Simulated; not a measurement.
AlRu: several calculations on one system

### Vibrations

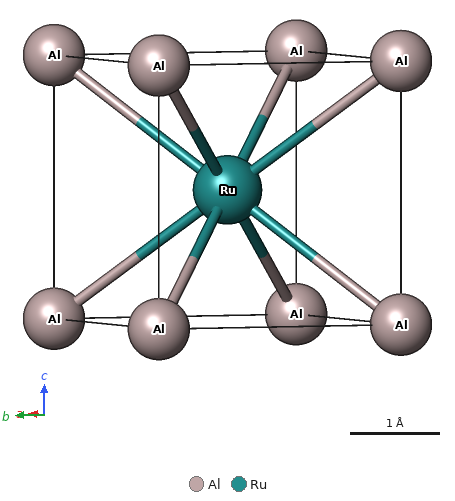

Phonons of crystalline AlRu at 0.98 times its rest volume, space group Pm-3m (No. 221), at the zone centre. A ball-and-stick model of the cell of the calculation, seen from a free direction.

Level of theory: DFT PBE, scalar-relativistic, plane waves, PAW.

Input
```yaml
crystal:
  lattice:
    - [2.9859851574, 0.0, 0.0]
    - [0.0, 2.9859851574, 0.0]
    - [0.0, 0.0, 2.9859851574]
  atoms:
    - { symbol: Al, position: [0.0, 0.0, 0.0] }
    - { symbol: Ru, position: [0.5, 0.5, 0.5] }
basis:
  ecutwfc: 420
kpoints:
  mp_grid: { grid: [14, 14, 14] }
hamiltonian:
  xc: pbe
scf:
  occupations: { method: fermi_dirac, width: 0.15 }
output:
  eigenvalues: true
phonons:
  method: dfpt
  eigenvectors: true
```

Command:
```bash
dft run input.yaml --threads 1 --pin off --max-ram 3072MiB --backend cpu --events-out ev --progress --plain --runs-dir out
```

The frequencies depend somewhat on the k-mesh and the smearing.

Which optical modes does it have, at what frequencies, and is it stable there?

Answer. The calculation's cell holds 2 atoms, so there are 3 optical modes, in 1 level. The optical modes span T₁u. No level is unstable.

| level | symmetry | frequency (cm⁻¹) | activity |
| --- | --- | --- | --- |
| 1 | T₁u | 318 | infrared-active |

In this calculation the crystal has no gap, so free carriers would screen its infrared response.

The displacement patterns (one member of each degenerate set):

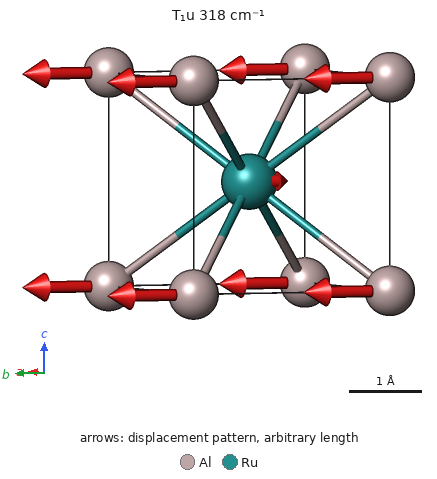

### Vibrations

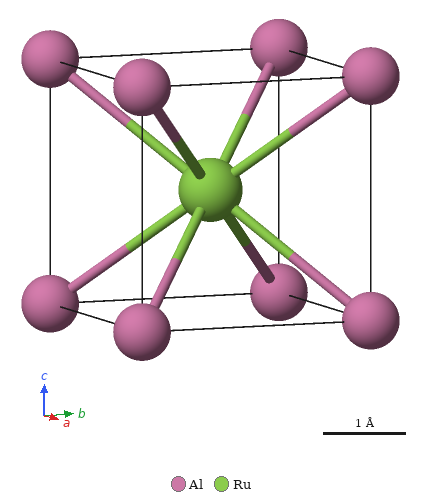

Normal modes of solid AlRu at 1.02 times its rest volume, space group Pm-3m (No. 221), at the zone centre. A ball-and-stick model of the cell of the calculation, seen slightly off an axis.

Theory: DFT PBE, scalar-relativistic, plane waves, PAW. (plane-wave cutoff 420 eV; k-point mesh 14 × 14 × 14; occupations fermi dirac; smearing width 0.15 eV; no spin polarisation)

The frequencies depend somewhat on the k-mesh and the smearing.

Which optical modes does it have, at what frequencies, and is it stable there?

The calculation's cell holds 2 atoms, so there are 3 optical modes, in 1 level. The optical modes span T₁u. No level is unstable.

```
level  symmetry  frequency (cm⁻¹)         activity
    1       T₁u               294  infrared-active
```

In this calculation the crystal has no gap, so free carriers would screen its infrared response.

The modes drawn as arrows (one member of each degenerate set):

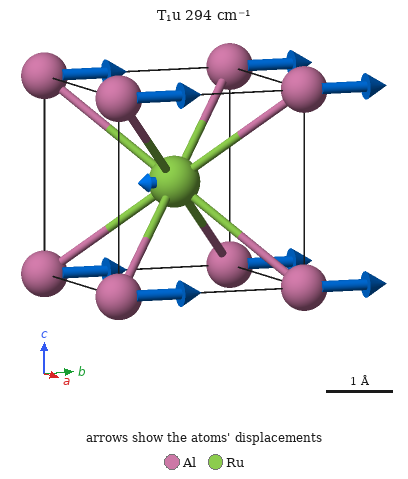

### One mode

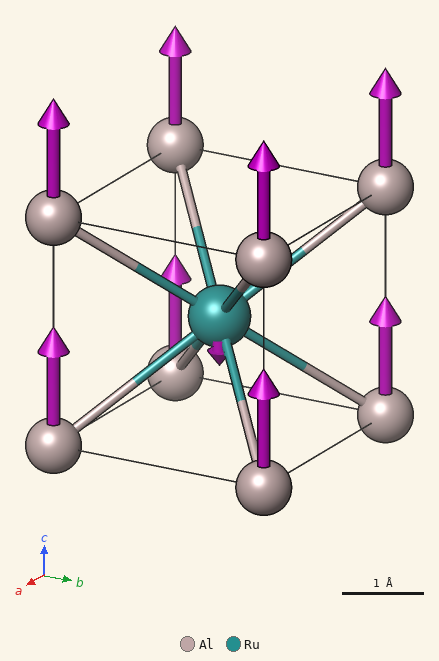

One vibrational mode of crystalline AlRu at the zone centre. The purple arrows give the relative displacements of the atoms. Style: ball-and-stick. Shown: the cell of the calculation, from a free direction.

Computed with an electronic-structure code, DFT PBE, scalar-relativistic, plane waves, PAW. (plane-wave cutoff 420 eV; k-point mesh 14 × 14 × 14; occupations fermi dirac; smearing width 0.15 eV; no spin polarisation)

The frequencies depend somewhat on the k-mesh and the smearing.

**What mode is this, and where does it lie in the spectrum?**

This is the T₁u mode (triply degenerate; one member of the set is drawn) at 37.9 meV, the only optical level, infrared-active by symmetry. The Al sublattice moves against the Ru sublattice, along c; the kinetic energy is shared as Al 79 %, Ru 21 %. In this calculation the crystal has no gap, so free carriers would screen its infrared response.

### One mode

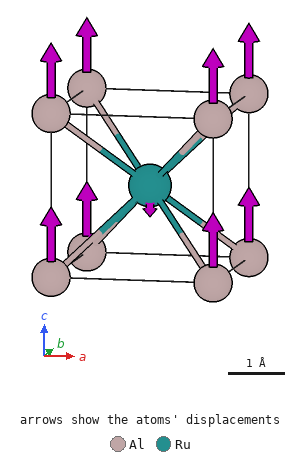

One vibrational mode of crystalline AlRu relaxed at 8 GPa at the zone centre. Displacements are drawn as purple arrows; their common scale and sign are arbitrary. A ball-and-stick model of the cell of the calculation, seen slightly off an axis.

Computed with DFT PBE, scalar-relativistic, plane waves, PAW.

The input:
```yaml
crystal:
  lattice:
    - [2.9696942684, 0.0, 0.0]
    - [0.0, 2.9696942684, 0.0]
    - [0.0, 0.0, 2.9696942684]
  atoms:
    - { symbol: Al, position: [0.0, 0.0, 0.0] }
    - { symbol: Ru, position: [0.5, 0.5, 0.5] }
basis:
  ecutwfc: 420
kpoints:
  mp_grid: { grid: [14, 14, 14] }
hamiltonian:
  xc: pbe
scf:
  occupations: { method: fermi_dirac, width: 0.15 }
output:
  eigenvalues: true
phonons:
  method: dfpt
  eigenvectors: true
```

Launched with:
```bash
dft run input.yaml --threads 1 --pin off --max-ram 3072MiB --backend cpu --events-out ev --progress --plain --runs-dir out
```

The frequencies depend somewhat on the k-mesh and the smearing.

Question: Describe the mode and give its frequency.

Answer: This is the T₁u mode (triply degenerate; one member of the set is drawn) at 329 cm⁻¹, the only optical level, infrared-active by symmetry. The Al sublattice moves against the Ru sublattice, along c; the kinetic energy is shared as Al 79 %, Ru 21 %. In this calculation the crystal has no gap, so free carriers would screen its infrared response.

### Softest mode

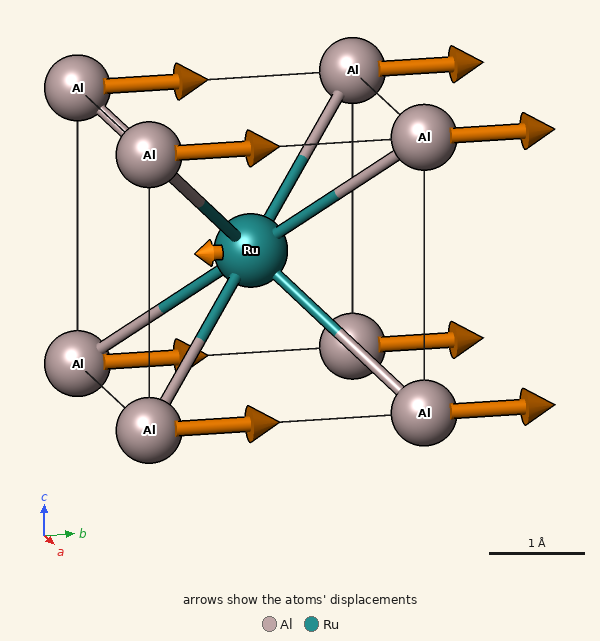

The lowest optical mode of crystalline AlRu relaxed at 3 GPa, space group Pm-3m (No. 221), at the zone centre. The orange arrows are the displacements of the atoms (eigenvector over the root of the mass), of arbitrary overall length and sign. A ball-and-stick model of the cell of the calculation, seen slightly off an axis.

Method: DFT PBE, scalar-relativistic, plane waves, PAW. Set-up: plane-wave cutoff 420 eV; k-point mesh 14 × 14 × 14; occupations fermi dirac; smearing width 0.15 eV; target pressure 3 GPa; no spin polarisation.

The frequencies depend somewhat on the k-mesh and the smearing.

Q: Is the structure stable against all modes at this point?

A: Yes: this softest mode has a real frequency, and so have all others here. That speaks for this wave vector alone: the rest of the zone isn't judged here. This is the T₁u mode (triply degenerate; one member of the set is drawn) at 9.4 THz, the only optical level, infrared-active by symmetry. The Al sublattice moves against the Ru sublattice, along b; the kinetic energy is shared as Al 79 %, Ru 21 %. In this calculation the crystal has no gap, so free carriers would screen its infrared response.

Cost: 5 timed runs behind this (PBE phonon) needed 18 to 22 s of wall time each (median 20 s), on one thread of AMD EPYC 7R13 (Zen 3). The hosts were shared, so the times are rough. The program was a development build.
